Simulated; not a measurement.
## Energy of Al8H along a shift of atoms along one path

System: Al8H (slab, 18 atoms in the cell).
Method: DFT PBE, scalar-relativistic, plane waves, PAW, no spin polarisation.

The 8 runs differ only in the geometry, by a shift of atoms along one path in a fixed cell. The shift s is measured from run 5: H17 moves along the Cartesian direction (0.00, 0.00, 1.00), and H18 with it in fixed proportion. The structure derives from an entry of the Crystallography Open Database.

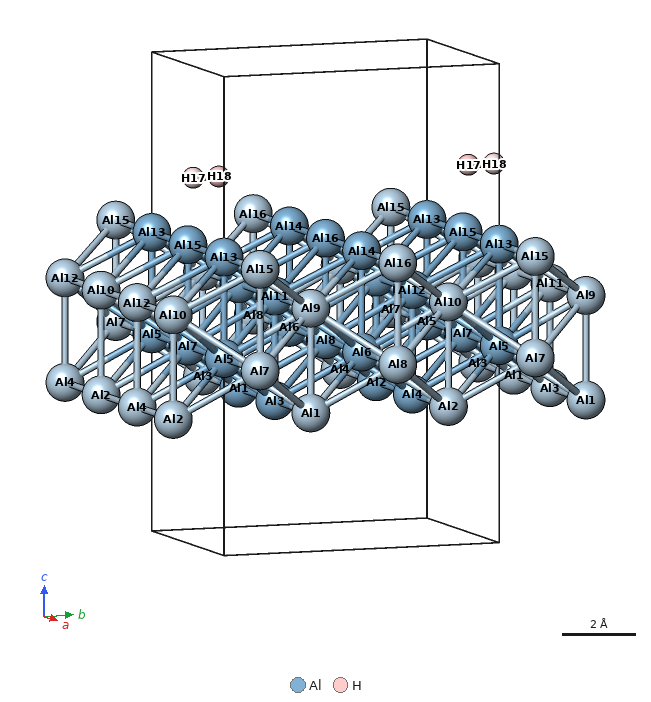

Figure 1. The structure of run 5 (ball-and-stick view of the cell of the calculation, with the vacuum cut short, seen slightly off an axis; neighbours outside the cell are drawn fainter; atoms are numbered from 1 in the order of the input).

## Input of run 5
```yaml
crystal:
  lattice:
    - [5.7143028096, 0.0, 0.0]
    - [0.0, 8.0812445328, 0.0]
    - [0.0, 0.0, 22.2437981863]
  atoms:
    - { symbol: Al, position: [0.25, 0.25, 0.1798254042] }
    - { symbol: Al, position: [0.25, 0.75, 0.1798254042] }
    - { symbol: Al, position: [0.75, 0.25, 0.1798254042] }
    - { symbol: Al, position: [0.75, 0.75, 0.1798254042] }
    - { symbol: Al, position: [0.0, 0.0, 0.244048955] }
    - { symbol: Al, position: [0.0, 0.5, 0.244048955] }
    - { symbol: Al, position: [0.5, 0.0, 0.244048955] }
    - { symbol: Al, position: [0.5, 0.5, 0.244048955] }
    - { symbol: Al, position: [0.25, 0.25, 0.3102692916] }
    - { symbol: Al, position: [0.25, 0.75, 0.3102692916] }
    - { symbol: Al, position: [0.75, 0.25, 0.3102692916] }
    - { symbol: Al, position: [0.75, 0.75, 0.3102692916] }
    - { symbol: Al, position: [0.0, 0.0, 0.3706110853] }
    - { symbol: Al, position: [0.0, 0.5, 0.3706110853] }
    - { symbol: Al, position: [0.5, 0.0, 0.3706110853] }
    - { symbol: Al, position: [0.5, 0.5, 0.3706110853] }
    - { symbol: H, position: [0.75, -0.0464037437, 0.4627716049] }
    - { symbol: H, position: [0.75, 0.0464037437, 0.4627716049] }
basis:
  ecutwfc: 420
kpoints:
  mp_grid: { grid: [5, 4, 1] }
hamiltonian:
  xc: pbe
scf:
  occupations: { method: gaussian, width: 0.1 }
output:
  forces: true
  eigenvalues: true
efield:
  axis: 3
  dipole_correction: true
  ramp_width: 0.04
```

Command:
```bash
dft run input.yaml --threads 1 --pin off --max-ram 3072MiB --backend cpu --events-out ev --progress --plain --runs-dir out
```

Run 3 differs from it as follows:
```diff
-    - { symbol: H, position: [0.75, -0.0464037437, 0.4627716049] }
-    - { symbol: H, position: [0.75, 0.0464037437, 0.4627716049] }
+    - { symbol: H, position: [0.75, -0.0464037437, 0.4339995403] }
+    - { symbol: H, position: [0.75, 0.0464037437, 0.4339995403] }
```

## Results, with one run withheld

| run | shift s of H17 (Å) | free energy per atom, from the lowest run given (meV) | force along the path (eV/Å) |
| --- | --- | --- | --- |
| 1 | −1.2800 | 169.42 | 3.107 |
| 2 | −0.9600 | 123.49 | 2.168 |
| 3 | −0.6400 | ? | ? |
| 4 | −0.3200 | 55.37 | 1.561 |
| 5 | 0.0000 | 31.71 | 1.096 |
| 6 | 0.5500 | 9.34 | 0.428 |
| 7 | 0.9500 | 2.96 | 0.176 |
| 8 | 1.5500 | 0.00 | 0.033 |

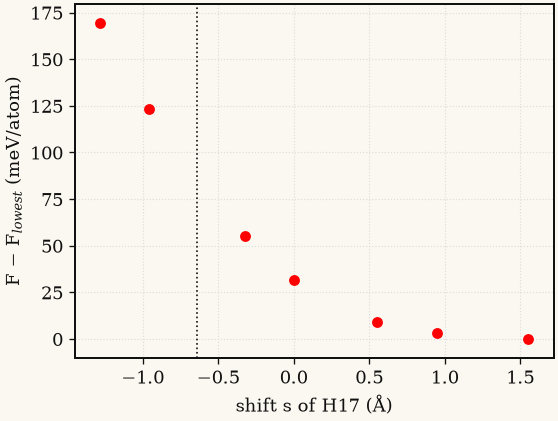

Figure 2. Free energy per atom of the runs given; the dotted line marks run 3.

Estimate the energy of run 3 from the others.

A cubic polynomial in the coordinate, fitted to the 7 runs given, misses them by at most 1.18 meV per atom. With x = s − 0.0700, it reads F = 28.967 − 53.869 x + 30.731 x² − 5.0072 x³ (meV per atom). At run 3 it gives 84.50 meV per atom, and the run itself gives 86.93. The slope of the fit gives a force −dF/ds of 1.891 eV/Å along the path (summed over the atoms that move), and the printed forces give 1.971 eV/Å. The fit has its minimum at s = 1.3417 Å.

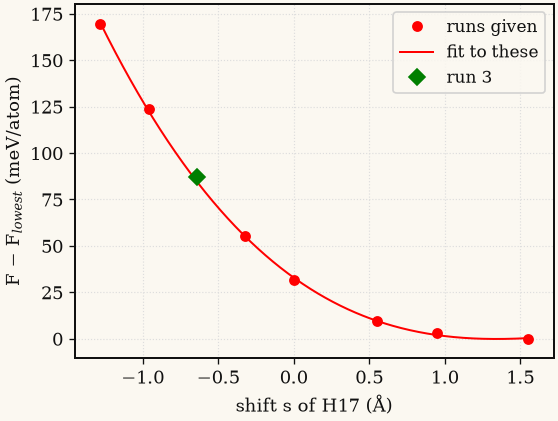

Figure 3. The fit and the withheld run.

## Output, shortened to warnings, some set-up lines, iterations and results (run 3)
```
Basis set: ecut = 420 eV, 20155 PW (Γ), exchange–correlation on 80×120×300 points (8 copies of the dense FFT grid, shifted against one another)
Symmetry: 4 space group operations
k-points: 9 of 20
Initial density: superposition of atomic densities (neutral atoms: chi_scale 0, normalization atom), corrected by the library's trained network
[...]
SCF iter   1: F=—  HF=-8624.985084 eV  |F-HF|=—  |Δ(HF+E_count)|=         —  Δρ=1.99e-3  dr2=1.41e-1  ethr=1.77e-3  p=0.088 e·Å  D=1.55e-2 V/Å  ΔV_dip=-0.35 eV  …
SCF iter   2: F=—  HF=-8624.966504 eV  |F-HF|=—  |Δ(HF+E_count)|=   1.86e-2  Δρ=7.44e-4  dr2=2.04e-2  ethr=2.82e-4  p=0.083 e·Å  D=1.47e-2 V/Å  ΔV_dip=-0.33 eV  …
SCF iter   3: F=—  HF=-8624.965826 eV  |F-HF|=—  |Δ(HF+E_count)|=   6.78e-4  Δρ=2.96e-4  dr2=3.59e-3  ethr=4.08e-5  p=0.102 e·Å  D=1.79e-2 V/Å  ΔV_dip=-0.40 eV  …
SCF iter   4: F=—  HF=-8624.965524 eV  |F-HF|=—  |Δ(HF+E_count)|=   3.02e-4  Δρ=1.14e-4  dr2=4.77e-4  ethr=7.19e-6  p=0.102 e·Å  D=1.79e-2 V/Å  ΔV_dip=-0.40 eV  …
SCF iter   5: F=—  HF=-8624.965499 eV  |F-HF|=—  |Δ(HF+E_count)|=   2.44e-5  Δρ=2.61e-5  dr2=2.56e-5  ethr=9.55e-7  p=0.102 e·Å  D=1.80e-2 V/Å  ΔV_dip=-0.40 eV  …
SCF iter   6: F=—  HF=-8624.965779 eV  |F-HF|=—  |Δ(HF+E_count)|=   2.79e-4  Δρ=6.12e-6  dr2=1.19e-6  ethr=5.13e-8  p=0.102 e·Å  D=1.80e-2 V/Å  ΔV_dip=-0.40 eV  …
SCF iter   7: F=-8624.965780 eV  HF=-8624.965779 eV  |F-HF|=8.58e-8  |Δ(HF+E_count)|=   9.28e-7  Δρ=1.31e-6  dr2=5.29e-8  ethr=2.00e-10  p=0.102 e·Å  D=1.80e-2 V/Å  …
SCF 1 converged in 7 iterations: F = -8624.965780 eV  dr2 = 5.29e-8
SCF converged after 7 iterations
Free energy (F): -8624.965780 eV
Harris-Foulkes:  -8624.965779 eV  (|F-HF|=8.58e-8)
Internal energy: -8624.924767 eV  (E = F + TS)
E sigma→0 (E₀):  -8624.945273 eV
Entropy (-TS):   -0.041012 eV (-2.278 meV/atom)
Fermi energy:    -0.780077 eV
Dipole field:    D = 0.017994 V/Å  (p = 0.102144 e·Å, saw-weighted, corrected)
Work function:   Φ+ = 3.7444 eV   Φ− = 4.1446 eV
Levels:          The Fermi level and band energies are counted from a zero that moves with the ramp; work functions are not
--- Per-component energies (eV) ---
  E_band       = -247.086612
  E_kinetic    = 366.523202
  E_local      = -9379.391504  (includes V_loc(G=0)·N_el)
  E_nonlocal   = 172.792803
  E_hartree    = 4558.849329
  E_xc         = -638.361574
  E_vxc        = -465.698318  (∫ρ·V_xc dr)
  E_paw        = -7477.793232  (= ΣΔE_a)
  E_vpaw       = -59.506054  (= ΣTr[D̂ρ^β])
  E_aug_tail   = -0.002546  (compensation charges beyond the density's cutoff)
  E_efield     = 0.000919  (sawtooth field / dipole correction)
  E_vefield    = 0.490370  (∫n·V_field dr)
  E_ewald      = 3772.457836
  E_smearing   = -0.041012  (= −TS)
  E_closure    = 0.000000  (closes the sum)
  Σ components = -8624.965780   (vs F -8624.965780, Δ=0.00e0)
--- Forces (eV/Å), atoms counted from 1 ---
  atom   1  Al     0.00000000     0.02363478     0.12105698
  atom   2  Al     0.00000000    -0.02363478     0.12105698
  atom   3  Al     0.00000000    -0.03869253     0.20120326
  atom   4  Al     0.00000000     0.03869253     0.20120326
  atom   5  Al     0.24400476     0.00000000    -0.28762057
  atom   6  Al     0.10179272     0.00000000    -0.18425555
  atom   7  Al    -0.24400476     0.00000000    -0.28762057
  atom   8  Al    -0.10179272     0.00000000    -0.18425555
  atom   9  Al    -0.00000000    -0.03311865    -0.15107788
  atom  10  Al    -0.00000000     0.03311865    -0.15107788
  atom  11  Al     0.00000000    -0.21770355     0.19238104
  atom  12  Al     0.00000000     0.21770355     0.19238104
  atom  13  Al     1.14392801     0.00000000    -0.89582681
  atom  14  Al     0.01978749     0.00000000     0.01869933
  atom  15  Al    -1.14392801     0.00000000    -0.89582681
  atom  16  Al    -0.01978749     0.00000000     0.01869933
  atom  17  H      0.00000000    -1.12801275     0.98547660
  atom  18  H      0.00000000     1.12801275     0.98547660
  max |Σ_I F_I| component: 7.28e-5 eV/Å
```

Timing: 8 timed runs behind this (PBE single point; inputs of 18 atoms) took 28 to 33 s of wall time each (median 30 s), on one thread of Intel Xeon Platinum 8259CL (Skylake/Cascade Lake). The hosts were shared, so the times are rough. The program was a development build.
